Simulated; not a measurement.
# Bi2Pb2Se5: a trial structure relaxed, part 2 of 3

Where does Bi2Pb2Se5 go from the start given, structure listed in a database for this formula (P-3m1, No. 164)?

DFT PBEsol, scalar-relativistic, plane waves, PAW.

## (3) Full relaxation

Edit input.yaml of step 2 so:

```diff
@@ -18,3 +18,3 @@
 kpoints:
-  mp_grid: { grid: [6, 6, 1] }
+  mp_grid: { grid: [12, 12, 2] }
 hamiltonian:
@@ -22,4 +22,3 @@
 scf:
-  occupations: { method: gaussian, width: 0.1 }
-  lower_state_search: "off"
+  occupations: { method: gaussian, width: 0.02 }
 output:
@@ -28 +27,6 @@
   eigenvalues: true
+relax:
+  adjacent_minimum: "off"
+  f_tol: 0.01
+  max_steps: 80
+  cell: { stress_tol: 0.05 }
```

Launch:

```
$ dft run input.yaml --threads 1 --pin off --max-ram 2560MiB --backend cpu --events-out ev --progress --plain --runs-dir out
```

What it wrote:

```text
Warning: RAYON_NUM_THREADS=1 ignored (pool sized by the plan → 1); use --threads N
Engine: dft, aarch64-unknown-linux-gnu
[... 5 set-up lines as earlier in the session ...]
  exchange = pbesol_x
  correlation = pbesol_c
Crystal: 9 atoms, lattice volume = 267.908 Å³
Basis set: ecut = 420 eV, 5259 PW (Γ), exchange–correlation on 60×60×240 points (8 copies of the dense FFT grid, shifted against one another)
Bands: 83, of which v1, the nominal top of the filled ones, is band 69 counted from 1 (68 counted from 0)
Symmetry: 12 space group operations
Space group: P-3m1 (ITA 164), of the structure as read, at distance tolerance 6.4e-5 Å
k-points: 38 of 288
Non-local potential: Bi, projectors of the file, l = 0: 2, l = 1: 2, l = 2: 2, l = 3: 2
Non-local potential: Pb, projectors of the file, l = 0: 2, l = 1: 2, l = 2: 2, l = 3: 2
Non-local potential: Se, projectors of the file, l = 0: 2, l = 1: 2, l = 2: 3, l = 3: 1
PAW form: soft (Blöchl's): semilocal exchange-correlation on the pseudo side does not see the compensation charge
PAW frozen core: Bi, regenerated for the run's functional, and the local potential with it (the file was generated under x = pbe(κ = 0.804, μ = 0.2195149727645171), c = pbe(β = 0.06672455060314922))
PAW frozen core: Pb, regenerated for the run's functional, and the local potential with it (the file was generated under x = pbe(κ = 0.804, μ = 0.2195149727645171), c = pbe(β = 0.06672455060314922))
PAW frozen core: Se, regenerated for the run's functional, and the local potential with it (the file was generated under x = pbe(κ = 0.804, μ = 0.2195149727645171), c = pbe(β = 0.06672455060314922))
PAW one-centre angular grid: Bi, 590 points (default); XC on 64 Gauss nodes
PAW one-centre angular grid: Pb, 590 points (default); XC on 64 Gauss nodes
PAW one-centre angular grid: Se, 590 points (default); XC on 64 Gauss nodes
Initial density: superposition of atomic densities (neutral atoms: chi_scale 0, normalization atom), corrected by the library's trained network
Initial wavefunctions: pseudopotential atomic-orbital guess
Functional: x = pbesol(κ = 0.804, μ = 0.12345679012345678), c = pbesol(β = 0.046)
SCF iter   1: F=—  HF=-75118.876189 eV  |F-HF|=—  |Δ(HF+E_count)|=         —  Δρ=2.78e-3  dr2=7.22e-2  ethr=1.77e-3  ⟨swp⟩=6.0  Hψ=11804  notcnv=0  defer=20
preconditioner: auto → Resta (q_TF=auto, 2.443 Å⁻¹)  ε∞=3.3  [insulator: Δε(μ)=0.503 eV  Ē_g=12.224 eV  σ=0.020 eV  W_gap=1.00  n_scr=66 (ndim 8)  ℏωp=18.7 eV  f_vac=0.051  D(μ)=0.00/eV (n_scr^D=0)  ε∞_Penn≈3.3]
SCF iter   2: F=—  HF=-75118.865693 eV  |F-HF|=—  |Δ(HF+E_count)|=   1.05e-2  Δρ=1.58e-3  dr2=6.99e-2  ethr=5.23e-5  ⟨swp⟩=3.1  Hψ=4624  notcnv=0  defer=288
SCF iter   3: F=—  HF=-75118.861574 eV  |F-HF|=—  |Δ(HF+E_count)|=   4.12e-3  Δρ=8.86e-4  dr2=1.29e-2  ethr=5.07e-5  ⟨swp⟩=2.0  Hψ=3427  notcnv=0  defer=288
SCF iter   4: F=—  HF=-75118.860713 eV  |F-HF|=—  |Δ(HF+E_count)|=   8.61e-4  Δρ=4.30e-4  dr2=1.31e-3  ethr=9.33e-6  ⟨swp⟩=1.3  Hψ=2892  notcnv=0  defer=288
SCF iter   5: F=—  HF=-75118.860706 eV  |F-HF|=—  |Δ(HF+E_count)|=   6.77e-6  Δρ=1.42e-4  dr2=9.87e-5  ethr=9.50e-7  ⟨swp⟩=1.9  Hψ=3242  notcnv=0  defer=288
SCF iter   6: F=—  HF=-75118.860476 eV  |F-HF|=—  |Δ(HF+E_count)|=   2.31e-4  Δρ=3.29e-5  dr2=5.61e-6  ethr=7.15e-8  ⟨swp⟩=2.0  Hψ=5771  notcnv=0  defer=288
SCF iter   7: F=—  HF=-75118.860477 eV  |F-HF|=—  |Δ(HF+E_count)|=   1.58e-6  Δρ=1.31e-5  dr2=7.08e-7  ethr=4.06e-9  ⟨swp⟩=2.0  Hψ=5493  notcnv=0  defer=288
SCF iter   8: F=—  HF=-75118.860478 eV  |F-HF|=—  |Δ(HF+E_count)|=   7.91e-7  Δρ=5.93e-6  dr2=2.27e-7  ethr=5.13e-10  ⟨swp⟩=2.0  Hψ=5488  notcnv=0  defer=288
SCF iter   9: F=-75118.860478 eV  HF=-75118.860478 eV  |F-HF|=1.92e-9  |Δ(HF+E_count)|=   6.67e-8  Δρ=2.48e-6  dr2=4.29e-8  ethr=7.25e-11  ⟨swp⟩=9.7  Hψ=15671  notcnv=0
SCF 1 converged in 9 iterations: F = -75118.860478 eV  dr2 = 4.29e-8
relax step   1: F+E_penalty+E_count = -75118.86047816 eV  Δ(F+E_penalty+E_count) = +0.000e0 eV  max|allowed force component| = 9.054e-2 eV/Å  Δτ_max = 0.0000 Å  P = -1.585 GPa  Ω = 267.908 Å³  (9 SCF iters, dr2 threshold 1.00e-7 eV, accepted)
Crystal: 9 atoms, lattice volume = 249.021 Å³
Basis set: ecut = 420 eV, 4825 PW (Γ), exchange–correlation on 60×60×240 points (8 copies of the dense FFT grid, shifted against one another)
Initial density: handed on by an earlier stage of this run
Initial wavefunctions: those handed on with the density
iter 1 solved again at ethr=1.56e-4 eV; its pass at ethr=3.10e-3 eV (dr2=2.15e-1 eV) is discarded
SCF iter   1: F=—  HF=-75118.923303 eV  |F-HF|=—  |Δ(HF+E_count)|=         —  Δρ=5.52e-3  dr2=2.15e-1  ethr=1.56e-4  ⟨swp⟩=2.9  Hψ=14306  notcnv=0
preconditioner: auto → Resta (q_TF=auto, 2.473 Å⁻¹)  ε∞=3.4  [insulator: Δε(μ)=0.288 eV  Ē_g=12.416 eV  σ=0.020 eV  W_gap=1.00  n_scr=66 (ndim 8)  ℏωp=19.4 eV  f_vac=0.018  D(μ)=0.00/eV (n_scr^D=0)  ε∞_Penn≈3.4]
SCF iter   2: F=—  HF=-75118.909972 eV  |F-HF|=—  |Δ(HF+E_count)|=   1.33e-2  Δρ=2.99e-3  dr2=2.24e-1  ethr=1.56e-4  ⟨swp⟩=3.8  Hψ=4515  notcnv=0  defer=15
SCF iter   3: F=—  HF=-75118.895627 eV  |F-HF|=—  |Δ(HF+E_count)|=   1.43e-2  Δρ=2.19e-3  dr2=2.44e-2  ethr=1.56e-4  ⟨swp⟩=2.1  Hψ=3849  notcnv=0  defer=281
SCF iter   4: F=—  HF=-75118.893222 eV  |F-HF|=—  |Δ(HF+E_count)|=   2.40e-3  Δρ=8.49e-4  dr2=1.82e-3  ethr=1.77e-5  ⟨swp⟩=2.0  Hψ=3197  notcnv=0  defer=298
SCF iter   5: F=—  HF=-75118.893177 eV  |F-HF|=—  |Δ(HF+E_count)|=   4.53e-5  Δρ=2.70e-4  dr2=2.49e-4  ethr=1.32e-6  ⟨swp⟩=2.1  Hψ=5576  notcnv=0  defer=298
SCF iter   6: F=—  HF=-75118.892961 eV  |F-HF|=—  |Δ(HF+E_count)|=   2.16e-4  Δρ=7.75e-5  dr2=1.77e-5  ethr=1.80e-7  ⟨swp⟩=2.1  Hψ=3489  notcnv=0  defer=298
SCF iter   7: F=—  HF=-75118.892965 eV  |F-HF|=—  |Δ(HF+E_count)|=   3.81e-6  Δρ=2.90e-5  dr2=2.36e-6  ethr=1.28e-8  ⟨swp⟩=2.0  Hψ=5098  notcnv=0  defer=298
SCF iter   8: F=-75118.892967 eV  HF=-75118.892967 eV  |F-HF|=1.90e-7  |Δ(HF+E_count)|=   1.64e-6  Δρ=9.52e-6  dr2=2.69e-7  ethr=6.52e-10  ⟨swp⟩=9.6  Hψ=15875  notcnv=0
SCF 2 converged in 8 iterations: F = -75118.892967 eV  dr2 = 2.69e-7
relax step   2: F+E_penalty+E_count = -75118.89296686 eV  Δ(F+E_penalty+E_count) = -3.249e-2 eV  max|allowed force component| = 9.627e-2 eV/Å  Δτ_max = 0.1629 Å  P = +1.342 GPa  Ω = 249.021 Å³  energy of the carried Pulay correction = +2.368e-3 eV  (8 SCF iters, dr2 threshold 9.00e-7 eV, accepted)
Crystal: 9 atoms, lattice volume = 256.085 Å³
Basis set: ecut = 420 eV, 4935 PW (Γ), exchange–correlation on 60×60×240 points (8 copies of the dense FFT grid, shifted against one another)
iter 1 solved again at ethr=1.57e-5 eV; its pass at ethr=3.10e-3 eV (dr2=2.17e-2 eV) is discarded
SCF iter   1: F=—  HF=-75118.925984 eV  |F-HF|=—  |Δ(HF+E_count)|=         —  Δρ=1.52e-3  dr2=2.14e-2  ethr=1.57e-5  ⟨swp⟩=3.1  Hψ=13760  notcnv=0
preconditioner: auto → Resta (q_TF=auto, 2.461 Å⁻¹)  ε∞=3.4  [insulator: Δε(μ)=0.342 eV  Ē_g=12.355 eV  σ=0.020 eV  W_gap=1.00  n_scr=66 (ndim 8)  ℏωp=19.1 eV  f_vac=0.029  D(μ)=0.00/eV (n_scr^D=0)  ε∞_Penn≈3.4]
SCF iter   2: F=—  HF=-75118.923576 eV  |F-HF|=—  |Δ(HF+E_count)|=   2.41e-3  Δρ=8.16e-4  dr2=1.24e-2  ethr=1.55e-5  ⟨swp⟩=3.5  Hψ=4296  notcnv=0
SCF iter   3: F=—  HF=-75118.922864 eV  |F-HF|=—  |Δ(HF+E_count)|=   7.11e-4  Δρ=5.58e-4  dr2=3.90e-3  ethr=9.01e-6  ⟨swp⟩=2.9  Hψ=3762  notcnv=0
SCF iter   4: F=—  HF=-75118.922578 eV  |F-HF|=—  |Δ(HF+E_count)|=   2.86e-4  Δρ=2.86e-4  dr2=4.45e-4  ethr=2.82e-6  ⟨swp⟩=1.0  Hψ=3154  notcnv=0
SCF iter   5: F=—  HF=-75118.922291 eV  |F-HF|=—  |Δ(HF+E_count)|=   2.87e-4  Δρ=1.09e-4  dr2=6.08e-5  ethr=3.22e-7  ⟨swp⟩=1.7  Hψ=3681  notcnv=0
SCF iter   6: F=—  HF=-75118.922293 eV  |F-HF|=—  |Δ(HF+E_count)|=   1.79e-6  Δρ=3.10e-5  dr2=3.26e-6  ethr=4.41e-8  ⟨swp⟩=2.6  Hψ=5191  notcnv=0
SCF iter   7: F=-75118.922294 eV  HF=-75118.922294 eV  |F-HF|=2.54e-7  |Δ(HF+E_count)|=   1.02e-6  Δρ=1.07e-5  dr2=3.14e-7  ethr=6.52e-10  ⟨swp⟩=6.7  Hψ=13966  notcnv=0
SCF 3 converged in 7 iterations: F = -75118.922294 eV  dr2 = 3.14e-7
relax step   3: F+E_penalty+E_count = -75118.92229425 eV  Δ(F+E_penalty+E_count) = -2.933e-2 eV  max|allowed force component| = 3.579e-2 eV/Å  Δτ_max = 0.0428 Å  P = -0.015 GPa  Ω = 256.085 Å³  energy of the carried Pulay correction = +1.448e-3 eV  (7 SCF iters, dr2 threshold 9.00e-7 eV, accepted)
[... 13 lines left out ...]
relax step   4: F+E_penalty+E_count = -75118.92544413 eV  Δ(F+E_penalty+E_count) = -3.150e-3 eV  max|allowed force component| = 1.756e-2 eV/Å  Δτ_max = 0.0452 Å  P = +0.005 GPa  Ω = 254.717 Å³  energy of the carried Pulay correction = +1.623e-3 eV  (8 SCF iters, dr2 threshold 8.01e-8 eV, accepted)
[... 13 lines left out ...]
relax step   5: F+E_penalty+E_count = -75118.92602384 eV  Δ(F+E_penalty+E_count) = -5.797e-4 eV  max|allowed force component| = 1.793e-3 eV/Å  Δτ_max = 0.0232 Å  P = +0.022 GPa  Ω = 253.984 Å³  energy of the carried Pulay correction = +1.717e-3 eV  (8 SCF iters, dr2 threshold 1.93e-8 eV, accepted)
Initial wavefunctions: pseudopotential atomic-orbital guess (no wavefunctions were taken with the density)
iter 1 solved again at ethr=1.98e-7 eV; its pass at ethr=3.10e-3 eV (dr2=2.74e-4 eV) is discarded
SCF iter   1: F=—  HF=-75118.924594 eV  |F-HF|=—  |Δ(HF+E_count)|=         —  Δρ=5.57e-5  dr2=1.46e-6  ethr=1.98e-7  ⟨swp⟩=3.4  Hψ=21614  notcnv=0
preconditioner: auto → Resta (q_TF=auto, 2.465 Å⁻¹)  ε∞=3.4  [insulator: Δε(μ)=0.253 eV  Ē_g=12.351 eV  σ=0.020 eV  W_gap=1.00  n_scr=66 (ndim 8)  ℏωp=19.2 eV  f_vac=0.023  D(μ)=0.00/eV (n_scr^D=0)  ε∞_Penn≈3.4]
SCF iter   2: F=—  HF=-75118.924338 eV  |F-HF|=—  |Δ(HF+E_count)|=   2.57e-4  Δρ=2.86e-5  dr2=3.91e-7  ethr=1.06e-9  ⟨swp⟩=2.0  Hψ=5776  notcnv=0
SCF iter   3: F=—  HF=-75118.924338 eV  |F-HF|=—  |Δ(HF+E_count)|=   3.00e-7  Δρ=7.45e-6  dr2=3.56e-8  ethr=2.83e-10  ⟨swp⟩=2.0  Hψ=4297  notcnv=0
SCF iter   4: F=—  HF=-75118.924338 eV  |F-HF|=—  |Δ(HF+E_count)|=   1.74e-8  Δρ=1.49e-6  dr2=6.31e-9  ethr=2.58e-11  ⟨swp⟩=2.0  Hψ=5776  notcnv=0
SCF iter   5: F=—  HF=-75118.924338 eV  |F-HF|=—  |Δ(HF+E_count)|=  8.00e-10  Δρ=6.17e-7  dr2=1.16e-8  ethr=4.57e-12  ⟨swp⟩=2.0  Hψ=3664  notcnv=0
SCF iter   6: F=—  HF=-75118.924338 eV  |F-HF|=—  |Δ(HF+E_count)|=  8.15e-10  Δρ=1.53e-7  dr2=1.42e-10  ethr=4.57e-12  ⟨swp⟩=1.2  Hψ=3177  notcnv=0
SCF iter   7: F=-75118.924338 eV  HF=-75118.924338 eV  |F-HF|=1.46e-11  |Δ(HF+E_count)|=  2.91e-11  Δρ=8.22e-8  dr2=2.43e-11  ethr=1.00e-12  ⟨swp⟩=4.1  Hψ=9482  notcnv=0
SCF 6 converged in 7 iterations: F = -75118.924338 eV  dr2 = 2.43e-11
relax step   6: F+E_penalty+E_count = -75118.92433788 eV  Δ(F+E_penalty+E_count) = +1.686e-3 eV  max|allowed force component| = 1.698e-3 eV/Å  Δτ_max = 0.0000 Å  P = +0.021 GPa  Ω = 253.984 Å³  stress off target by 3.51e-2 GPa  SCF on the basis re-selected at this cell (its energy is not comparable with the rows above)  (7 SCF iters)
basis re-selected at this cell: Δ(F+E_penalty+E_count) = +1.686e-3 eV, ΔP = -0.001 GPa vs the last step (what re-selecting the basis moved, of the pressure what is left beyond the Pulay correction that the steps carried, after the strain that the cell walked since its last selection, with what the two solves' SCF thresholds leave and, on support functions, any second-order correction that the steps lacked; it is no measure of the basis error at this ecutwfc). This SCF's stress stands 3.51e-2 GPa from its target on what of the cell is left free (relax.cell.stress_tol is 5.00e-2 GPa) and its largest allowed force component is 1.70e-3 eV/Å (relax.f_tol is 1.00e-2 eV/Å): within both
SCF converged after 7 iterations
Free energy (F): -75118.924338 eV
Harris-Foulkes:  -75118.924338 eV  (|F-HF|=1.46e-11)
Internal energy: -75118.924338 eV  (E = F + TS)
E sigma→0 (E₀):  -75118.924338 eV
Fermi energy:    9.154158 eV
--- Per-component energies (eV) ---
  E_band       = -2192.193989
  E_kinetic    = 1770.493818
  E_local      = -17341.328624  (includes V_loc(G=0)·N_el)
  E_nonlocal   = -1131.544401
  E_hartree    = 7852.936088
  E_xc         = -1257.714268
  E_vxc        = -1046.707863  (∫ρ·V_xc dr)
  E_paw        = -50864.615008  (= ΣΔE_a)
  E_vpaw       = -148.975132  (= ΣTr[D̂ρ^β])
  E_aug_tail   = -0.003859  (compensation charges beyond the density's cutoff)
  E_ewald      = -14152.494074
  E_core_change = 5.345990  (= ΣΔE_core)
  E_smearing   = -0.000000  (= −TS)
  E_closure    = 0.000000  (closes the sum)
  Σ components = -75118.924338   (vs F -75118.924338, Δ=0.00e0)
--- Forces (eV/Å), atoms counted from 1 ---
  atom   1  Bi    -0.00000000    -0.00000000    -0.00040591
  atom   2  Bi     0.00000000     0.00000000     0.00040591
  atom   3  Pb    -0.00000000     0.00000000    -0.00029267
  atom   4  Pb    -0.00000000    -0.00000000     0.00029267
  atom   5  Se     0.00000000     0.00000000     0.00169806
  atom   6  Se     0.00000000     0.00000000    -0.00034392
  atom   7  Se    -0.00000000    -0.00000000     0.00034392
  atom   8  Se    -0.00000000    -0.00000000     0.00000000
  atom   9  Se    -0.00000000    -0.00000000    -0.00169806
  max |Σ_I F_I| component: 4.63e-18 eV/Å
--- Stress (GPa, compression-positive) ---
        0.013569       0.000000      -0.000000
        0.000000       0.013569      -0.000000
       -0.000000      -0.000000       0.035138
  P = ⅓ Tr σ = 0.0208 GPa (0.208 kbar)
--- Band table (eV; the first three rows and the last of 38) ---
  k-point 0: bands = ["-38.4083", "-38.4083", "-38.4082", "-38.4082", "-38.3950", "-38.3950", "-38.3943", "-38.3943", "-38.3892", "-38.3889", "-38.3020", "-38.3020", "-38.2983", "-38.2983", "-38.2983", "-38.2983", "-38.2809", "-38.2809", "-38.2809", "-38.2809", "-38.2197", "-38.2171", "-38.2171", "-38.2031", "-38.2031", "-14.0166", "-14.0166", "-14.0166", "-14.0166", "-14.0112", "-14.0110", "-14.0000", "-14.0000", "-14.0000", "-14.0000", "-7.6904", "-7.6904", "-7.6800", "-7.6800", "-7.6596", "-7.6559", "-7.6474", "-7.6474", "-7.6348", "-7.6348", "-5.2419", "-5.0209", "-4.4106", "-3.7672", "-3.7013", "-0.4536", "-0.3008", "1.0600", "2.2107", "6.7314", "6.9004", "6.9705", "6.9705", "7.1047", "7.1047", "7.4698", "7.4698", "7.4772", "7.4772", "7.6017", "7.7308", "7.7308", "8.3050", "9.0275", "9.2808", "10.1520", "10.4945", "10.4945", "10.9474", "10.9474", "11.1878", "11.9069", "11.9069", "12.6939", "13.1729", "13.1729", "14.9554", "15.4308"]
  k-point 1: bands = ["-38.4083", "-38.4083", "-38.4082", "-38.4082", "-38.3950", "-38.3950", "-38.3943", "-38.3943", "-38.3892", "-38.3889", "-38.3020", "-38.3020", "-38.2983", "-38.2983", "-38.2983", "-38.2983", "-38.2809", "-38.2809", "-38.2809", "-38.2809", "-38.2197", "-38.2171", "-38.2171", "-38.2031", "-38.2031", "-14.0166", "-14.0166", "-14.0166", "-14.0166", "-14.0112", "-14.0110", "-14.0000", "-14.0000", "-14.0000", "-14.0000", "-7.6904", "-7.6904", "-7.6800", "-7.6800", "-7.6596", "-7.6559", "-7.6474", "-7.6474", "-7.6348", "-7.6348", "-5.2268", "-5.0551", "-4.3108", "-3.9983", "-3.5427", "-0.6257", "-0.0802", "0.9764", "2.2408", "6.6153", "6.9686", "6.9686", "7.1031", "7.1139", "7.1139", "7.3830", "7.3830", "7.4691", "7.6195", "7.6195", "7.6661", "7.6661", "8.4368", "8.8022", "9.5040", "10.0309", "10.6122", "10.6122", "10.7721", "10.7721", "11.2287", "12.0116", "12.0116", "12.6968", "13.1183", "13.1183", "14.9944", "15.2702"]
  k-point 2: bands = ["-38.4083", "-38.4083", "-38.4082", "-38.4082", "-38.3950", "-38.3950", "-38.3943", "-38.3943", "-38.3892", "-38.3889", "-38.3020", "-38.3020", "-38.2983", "-38.2983", "-38.2983", "-38.2983", "-38.2809", "-38.2809", "-38.2809", "-38.2809", "-38.2197", "-38.2172", "-38.2171", "-38.2031", "-38.2031", "-14.0177", "-14.0177", "-14.0154", "-14.0153", "-14.0102", "-14.0100", "-14.0007", "-14.0006", "-13.9999", "-13.9998", "-7.6953", "-7.6874", "-7.6824", "-7.6770", "-7.6580", "-7.6554", "-7.6486", "-7.6480", "-7.6377", "-7.6345", "-5.1823", "-4.9620", "-4.3618", "-3.7306", "-3.6637", "-0.4804", "-0.3201", "1.0190", "2.1118", "6.2898", "6.5354", "6.7413", "6.7918", "6.9538", "6.9971", "7.1551", "7.2771", "7.3342", "7.5857", "7.6046", "7.7281", "8.2093", "8.5776", "8.6547", "9.7515", "10.0396", "10.4030", "10.6924", "10.9307", "11.0224", "11.6496", "12.0073", "12.0607", "12.8555", "12.9299", "13.1424", "14.7546", "15.0773"]
  k-point 37: bands = ["-38.4083", "-38.4082", "-38.4082", "-38.4080", "-38.3952", "-38.3947", "-38.3947", "-38.3941", "-38.3890", "-38.3890", "-38.3019", "-38.3019", "-38.2983", "-38.2983", "-38.2983", "-38.2983", "-38.2808", "-38.2808", "-38.2808", "-38.2808", "-38.2196", "-38.2172", "-38.2172", "-38.2031", "-38.2031", "-14.0259", "-14.0259", "-14.0178", "-14.0178", "-13.9975", "-13.9975", "-13.9969", "-13.9967", "-13.9965", "-13.9965", "-7.7474", "-7.7130", "-7.7130", "-7.6724", "-7.6480", "-7.6480", "-7.6476", "-7.6400", "-7.6219", "-7.6219", "-3.3459", "-3.3459", "-3.3058", "-3.3058", "-3.1731", "-1.8969", "-1.8643", "0.8043", "0.8043", "4.2633", "4.2633", "4.5237", "5.0246", "5.0246", "5.0491", "5.6178", "5.6178", "5.7883", "7.1874", "7.1874", "7.7586", "7.7799", "7.8165", "7.8165", "11.0328", "11.1425", "11.1425", "11.5608", "11.5608", "11.8771", "13.0661", "13.4226", "13.4226", "13.8758", "13.8976", "13.8976", "15.0606", "15.7877"]
--- Relaxed structure (5 steps of the walk, 5 accepted, 1 SCFs on fresh bases) ---
  F+E_penalty+E_count = -75118.92433788 eV   max|allowed force component| = 1.698e-3 eV/Å   (the final SCF, on the basis selected at the relaxed cell)
  cell:  # Å, volume = 253.9840 Å³
    - [4.206100518480855, 5.413449410385687e-33, -2.3462635709862744e-17]
    - [-2.1030502592404274, 3.6425898998753197, 1.173131785493137e-17]
    - [-9.475704742390526e-17, -1.7080431389470866e-32, 16.577402056011397]
  atoms:
    - { symbol: Bi, position: [-3.4517726715785757e-18, 5.603603440196104e-33, 0.6669980697517989] }
    - { symbol: Bi, position: [3.4517726715785773e-18, -5.5674816589510334e-33, 0.33300193024820124] }
    - { symbol: Pb, position: [0.3333333333333333, 0.6666666666666666, 0.11014924905457375] }
    - { symbol: Pb, position: [0.6666666666666665, 0.3333333333333333, 0.8898507509454262] }
    - { symbol: Se, position: [0.6666666666666665, 0.3333333333333333, 0.5757015080692311] }
    - { symbol: Se, position: [0.3333333333333333, 0.6666666666666666, 0.7807945802125739] }
    - { symbol: Se, position: [0.6666666666666665, 0.3333333333333333, 0.21920541978742603] }
    - { symbol: Se, position: [-9.208048307256998e-35, -2.666708682522102e-34, -2.2475523017287196e-20] }
    - { symbol: Se, position: [0.3333333333333333, 0.6666666666666666, 0.42429849193076896] }
```

It took 5.3 min on 1 thread of Arm Neoverse V2, shared host; peak memory 0.91 GiB.

Relaxation path:

| step | energy from step 1 (eV/cell) | largest force component (eV/Å) | pressure (GPa) | volume (Å³) |
| --- | --- | --- | --- | --- |
| 1 | 0.0000 | 0.0905 | -1.58 | 267.91 |
| 2 | -0.0325 | 0.0963 | 1.34 | 249.02 |
| 3 | -0.0618 | 0.0358 | -0.02 | 256.08 |
| 4 | -0.0650 | 0.0176 | 0.01 | 254.72 |
| 5 | -0.0655 | 0.0018 | 0.02 | 253.98 |
| 6 | -0.0639 | 0.0017 | 0.02 | 253.98 |

Step 1 is the start. Step 6 repeats the geometry before it on a plane-wave basis chosen anew for that cell, so its energy need not be comparable with the rows above.

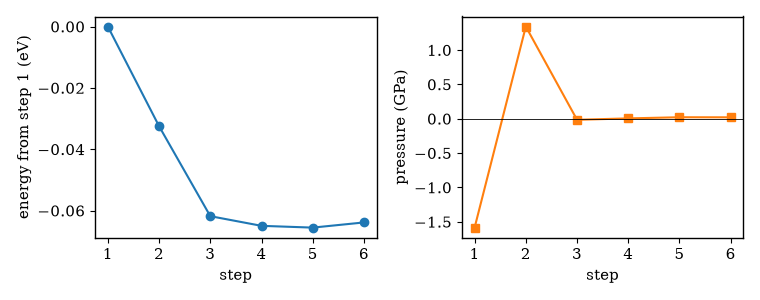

Energy and pressure along the relaxation.

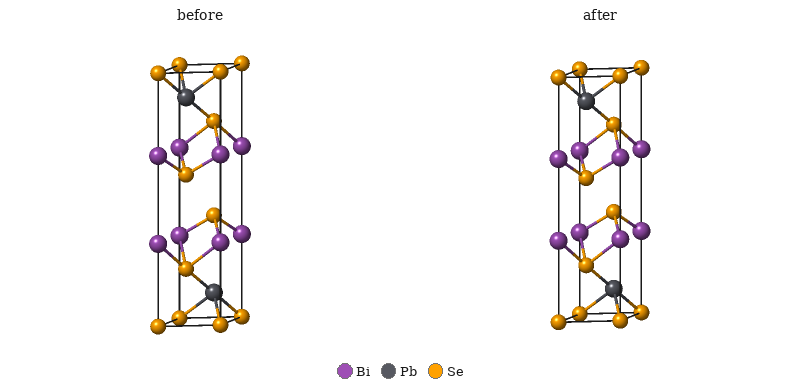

Before and after, at one scale.

|  | before | after | change |
| --- | --- | --- | --- |
| a (Å) | 4.247 | 4.206 | -1.0 % |
| b (Å) | 4.247 | 4.206 | -1.0 % |
| c (Å) | 17.152 | 16.577 | -3.3 % |
| volume (Å³/atom) | 29.77 | 28.22 | -5.2 % |
| shortest distance (Å) | 2.870 | 2.861 | -0.3 % |
| space group (0.01 Å) | P-3m1 | P-3m1 | same |

Forces and stress were held to the start's 12 operations: a distortion of lower symmetry was not tested.

(Part 2 of 3 ends here.)
